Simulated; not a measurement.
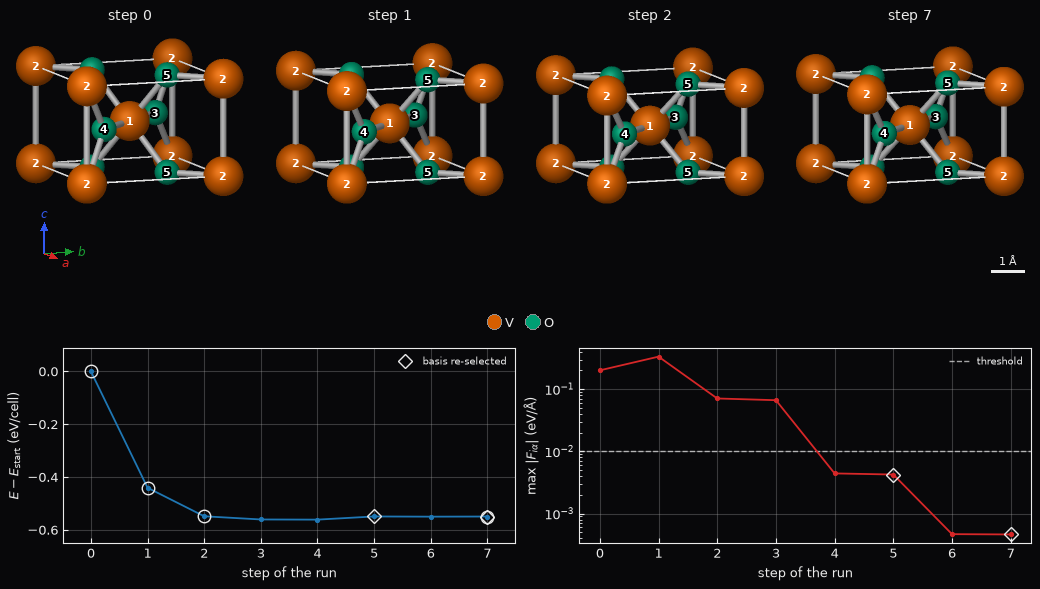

Frames of a relaxation of a crystal of VO2 (set up in P4_2/mnm), marked on the history of the run. The picture is a ball-and-stick view of the cell of the calculation, seen slightly off an axis.

The run lets cell and atoms move.

Theory: Kohn-Sham DFT of a periodic cell, PBEsol with D4, built-in PAW.

The input:
```yaml
crystal:
  lattice:
    - [4.5072020454, 0.0, 0.0]
    - [0.0, 4.5072020454, 0.0]
    - [0.0, 0.0, 3.04445]
  atoms:
    - { symbol: V, position: [0.5, 0.5, 0.5], spin: 2.0 }
    - { symbol: V, position: [0.0, 0.0, 0.0], spin: 2.0 }
    - { symbol: O, position: [0.200358, 0.799642, 0.5] }
    - { symbol: O, position: [0.799642, 0.200358, 0.5] }
    - { symbol: O, position: [0.700358, 0.700358, 0.0] }
    - { symbol: O, position: [0.299642, 0.299642, 0.0] }
hamiltonian:
  xc: pbesol
  pseudopotentials: { kind: paw }
  dispersion: d4
magnetization:
  spin_polarized: true
kpoints:
  mp_grid: { grid: [6, 6, 9] }
scf:
  occupations: { method: fermi_dirac, width: 0.05 }
output:
  forces: true
  stress: true
relax:
  f_tol: 0.01
  max_steps: 40
  cell: { stress_tol: 0.05 }
```

Command:
```bash
dft run input.yaml --threads 2 --pin off --max-ram 5120MiB --backend cpu --events-out ev --progress --plain --runs-dir out
```

**Describe the path.**

The energy falls by 0.549 eV per cell of the calculation in 5 accepted moves (7 points after the start). Largest force component: 0.2 eV/Å at the start, 0.00046 eV/Å at the end. The pressure goes from −18.46 to 0.00 GPa. At 2 points the geometry stayed and the basis and grid were re-selected for the new cell (energy shift of 12.0 meV per cell of the calculation at most each time). The largest moves relative to the cell, 0.006 Å, are those of O atoms. V stays in place. The volume changes by −7.7 %, with a = b 4.507 → 4.521 Å (+0.3 %), c 3.044 → 2.794 Å (−8.2 %). Near-neighbour distances that change, for instance: V–V 3.044 → 2.794 Å, O–V 1.987 → 1.899 Å. Among the angles between lasting bonds that change: V–O–V 100.0° → 94.7°, V–O–V 130.0° → 132.6°. The space group stays P4_2/mnm (No. 136). Energy changes below include the shifts from bases selected anew. From step 0 to 1: O atoms move most (0.02 Å), volume −4.9 %, energy −0.440 eV per cell of the calculation. From step 1 to 2: volume −4.1 %, energy −0.108 eV per cell of the calculation. From step 2 to 7: volume +1.2 %, energy −0.9 meV per cell of the calculation.

Run time: the PBEsol+D4 cell relaxation behind this (6 atoms in its input) took 3.9 min of wall time on 2 threads of Intel Xeon at 2.5 GHz (Skylake/Cascade Lake), with a peak memory of 0.49 GiB. The host was shared with other jobs. The program was a development build.
